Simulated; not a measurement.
System: LiAg (slab).

Input

```
crystal:
  lattice:
    - [4.3952420246, 0.0, 0.0]
    - [-0.4613031002, 4.3709669302, 0.0]
    - [0.0, 0.0, 18.9003982114]
  atoms:
    - { symbol: Li, position: [0.0, 0.5, 0.3703625671] }
    - { symbol: Ag, position: [0.5, 0.0, 0.3703625671] }
    - { symbol: Li, position: [0.0, 0.0, 0.4567875224] }
    - { symbol: Ag, position: [0.5, 0.5, 0.4567875224] }
    - { symbol: Li, position: [0.5, 0.0, 0.5432124776] }
    - { symbol: Ag, position: [0.0, 0.5, 0.5432124776] }
    - { symbol: Li, position: [0.5, 0.5, 0.6296374329] }
    - { symbol: Ag, position: [0.0, 0.0, 0.6296374329] }
basis:
  ecutwfc: 420
kpoints:
  mp_grid: { grid: [7, 7, 1] }
hamiltonian:
  xc: pbe
  dispersion: d3bj
scf:
  occupations: { method: gaussian, width: 0.1 }
output:
  forces: true
  eigenvalues: true
  write_density: true
  write_potential: true
  elf: true
  volumetric_format: npy
relax:
  adjacent_minimum: "off"
  f_tol: 0.03
  max_steps: 50
  constraints: [{ sites: [0, 1, 2, 3] }]
efield:
  axis: 3
  dipole_correction: true
  ramp_width: 0.04
```

Run with:

```sh
dft run input.yaml --threads 1 --pin off --max-ram 3072MiB --backend cpu --events-out ev --progress --plain --runs-dir out
```

The fields are those of the relaxed geometry.

The calculation used DFT PBE+D3(BJ), scalar-relativistic, plane waves, PAW.

**What will maps of the valence pseudo-density and electron localisation function show?**

Li–Li (2.73 Å): ρ is about 0.05 e/Å³ halfway; the ELF is about 0.15 at the midpoint; no shared electron pair shows on this line.
Li–Ag (2.73 Å): the density is about 0.18 e/Å³ at the midpoint; the ELF is about 0.30 at the midpoint (no shared electron pair shows on this line).
Ag–Ag (2.74 Å): ρ at the midpoint is about 0.28 e/Å³; the ELF is about 0.20 at the midpoint; no localised pair shows between them.

**Does the calculation give a band gap?**

It is metallic or semimetallic at this level of theory: no gap opens.

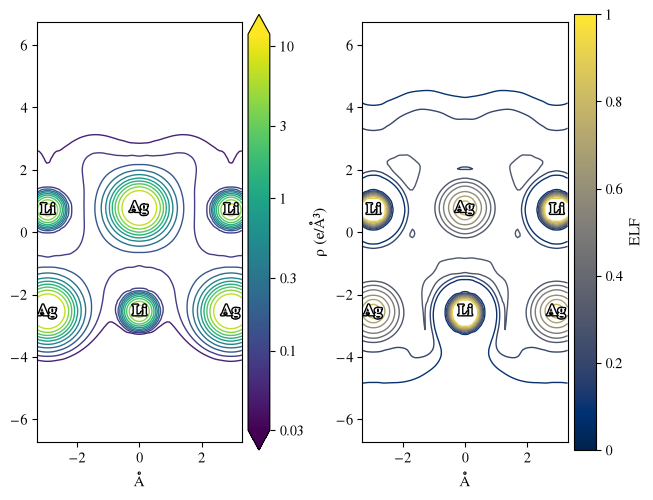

Computed valence pseudo-density and electron localisation function on the (11̄0) plane of the calculation cell, a cut from vacuum to vacuum, in this order. 

Core electrons are frozen (PAW), and the valence fields are smoothed inside the atomic spheres.

Timing: the PBE+D3(BJ) relaxation behind this (8 atoms in its input) took 2.5 min (wall time) on one thread of Arm Neoverse V1, with a peak memory of 0.67 GiB. The host was shared, and the program was a development build.
